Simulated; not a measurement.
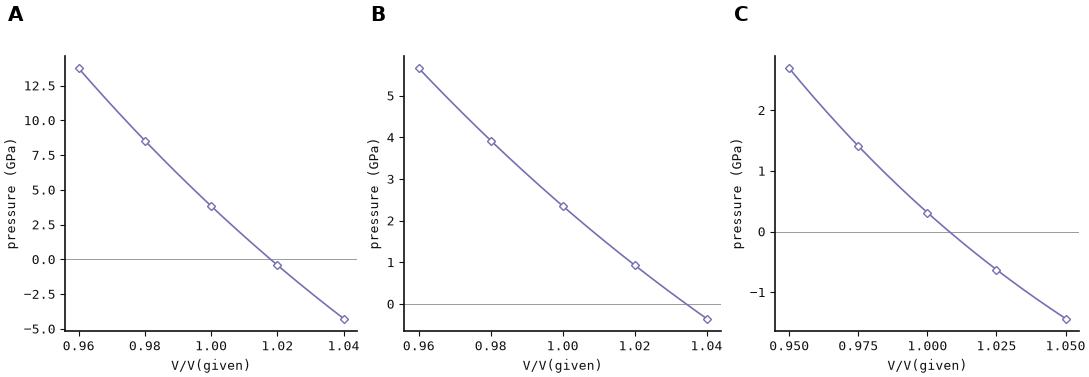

Each panel shows the pressure against V/V(given) for one of these solids: CuI, F-43m (No. 216), 27.9 Å³/atom; LaAs, Fm-3m (No. 225), 28.7 Å³/atom; ZrOs, Pm-3m (No. 221), 17.4 Å³/atom.

Computed with an electronic-structure code: periodic Kohn-Sham DFT of a crystal at fixed atoms, scaled to the stated factor times the given cell; pressure positive in compression, energy less spherical unpolarised free atoms. Level: PBE.

### Which panel belongs to which solid?

A is ZrOs (pressure from −4.3 GPa to 13.7 GPa); B is LaAs (pressure from −0.350 GPa to 5.657 GPa); C is CuI (pressure from −1.433 GPa to 2.691 GPa).

For CuI, limits of the calculation: no spin-orbit coupling on heavy atoms.

For LaAs, limits of the calculation: no spin-orbit coupling on heavy atoms.

For ZrOs, limits of the calculation: no spin-orbit coupling on heavy atoms.

Run times: 15 timed runs behind this (inputs of 2 atoms) took 4.5 to 31 s of wall time each (median 6.7 s), on one thread (processor not recorded). The program was a development build.
